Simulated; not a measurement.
```cif
data_structure
_symmetry_space_group_name_H-M 'P 1'
_symmetry_Int_Tables_number 1
_cell_length_a 3.8512
_cell_length_b 3.8512
_cell_length_c 5.7158
_cell_angle_alpha 90.000
_cell_angle_beta 90.000
_cell_angle_gamma 90.000
_cell_volume 84.78
loop_
_atom_site_label
_atom_site_type_symbol
_atom_site_fract_x
_atom_site_fract_y
_atom_site_fract_z
_atom_site_occupancy
Ge1 Ge 0.50000 0.00000 0.72341 1
Ge2 Ge 0.00000 0.50000 0.27659 1
Ga1 Ga 0.50000 0.00000 0.29332 1
Ga2 Ga 0.00000 0.50000 0.70668 1
Mn1 Mn 0.50000 0.50000 0.00000 1
Mn2 Mn 0.00000 0.00000 0.00000 1
```

Space group P4/nmm; a structure from a database of computed crystals, not necessarily the ambient phase; spin-polarised.

The calculation used Kohn-Sham DFT of a periodic cell, PBEsol with D4, built-in PAW.

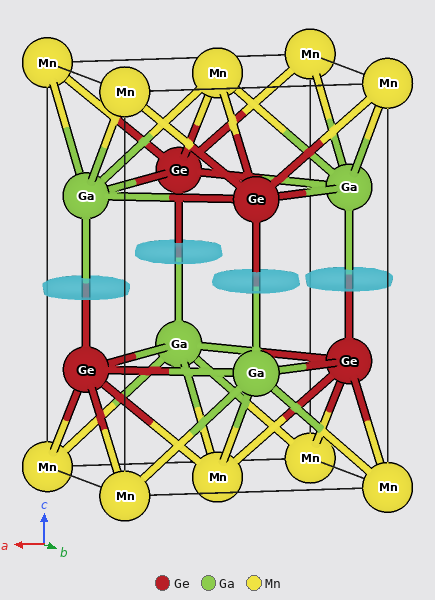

MnGaGe. Isosurface of the electron localisation function at 0.65 (cyan), seen at an oblique angle. Core shells and regions of very low density are left out. Sticks mark near contacts.

### Where are the electrons localised?

The ELF exceeds this value in two regions between bonded Ga–Ge atoms, counted in one cell of 6 atoms. Regions shared between cells count once. Profiles from the grid: Ga–Ge (2.46 Å): the ELF peaks at about 0.75 between the atoms. Mn–Ge (2.49 Å): the ELF is about 0.35 at the midpoint.

Run time: the PBEsol+D4 cell relaxation behind this (6 atoms in its input) needed 61 s of wall time on 2 threads of Intel Xeon Platinum 8488C (Sapphire Rapids), with a peak memory of 0.66 GiB. The command was `dft run input.yaml --threads 2 --pin off --max-ram 5632MiB --backend cpu --events-out ev --progress --plain --runs-dir out`. The host was shared, so the time is rough. The program was a development build.
